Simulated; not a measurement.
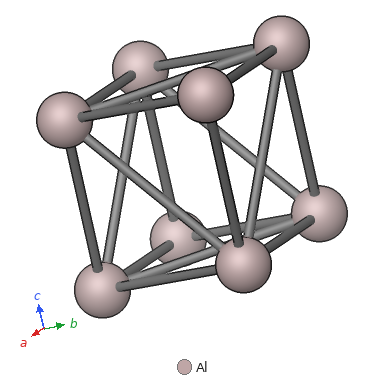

System: Al, space group Fm-3m (No. 225). The picture shows the cell.

Starting cell:
```
CELL_PARAMETERS angstrom
0.00000 2.02398 2.02398
2.02398 0.00000 2.02398
2.02398 2.02398 0.00000
ATOMIC_POSITIONS crystal
Al 0.00000 0.00000 0.00000
```

Computed with an electronic-structure code: deformation of a crystal at fixed volume, lengths along the axis scaled against those across it, fractional coordinates fixed, by plane-wave density functional theory with PAW datasets, free energies less that of the undisturbed cell, pressure positive in compression; scalar-relativistic. Level: r2SCAN, no spin polarisation.

wave cutoff 500 eV; k mesh 22×22×22; occupations Gaussian; smearing width 0.2 eV; k shift (0, 0, 0) (mesh steps); start as given; path tetragonal; axis direction (0, 0, 1) (Cartesian unit vector).

Predict the energy change and pressure against relative axial ratio. The relative axial ratio takes the values 0.650, 0.707, 0.780, 0.850, 0.920, 0.960, 1.000, 1.050, 1.100, 1.200, 1.300, 1.414, 1.500.

The energy change is 101 meV/atom at relative axial ratio 0.650 and 479 meV/atom at 1.500; the lowest computed point is at relative axial ratio 1.000 (0 meV/atom); the curve passes over a maximum at 0.707 (108 meV/atom) and turns down again towards the edge of the range. The pressure goes from −1.8 GPa at relative axial ratio 0.650 to 10.1 GPa at 1.500, not monotonically, with a low of −3.4 GPa at 1.000, and changes sign near 1.22.

```
axial ratio relative to the start  energy change (meV/atom)  pressure (GPa)
                            0.650                       101            -1.8
                            0.707                       108            -1.8
                            0.780                        94            -1.9
                            0.850                        52            -2.3
                            0.920                        16            -2.9
                            0.960                         4            -3.3
                            1.000                         0            -3.4
                            1.050                         6            -3.2
                            1.100                        22            -2.7
                            1.200                        84            -0.6
                            1.300                       184             2.4
                            1.414                       339             6.6
                            1.500                       479            10.1
```

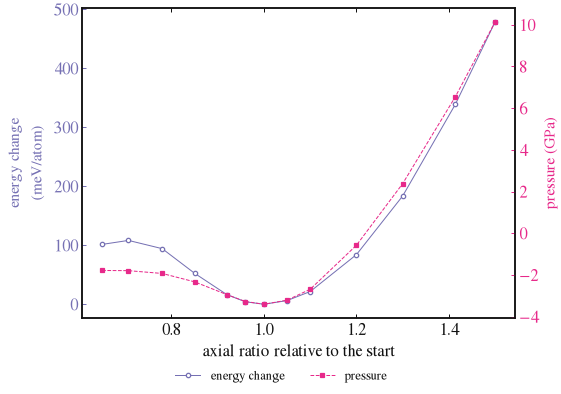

Keep in mind: reference crystal is not relaxed.

Time and hardware: 13 of the runs behind this (r2SCAN single point) needed 6.9 to 19 s of wall time each (median 17 s), on one thread of Intel Xeon at 2.5 GHz (Skylake/Cascade Lake). Launch command: `dft run input.yaml --threads 1 --pin off --max-ram 2560MiB --backend cpu --events-out ev --progress --plain --runs-dir out`. The hosts were shared, so the times are rough. The program was a development build.
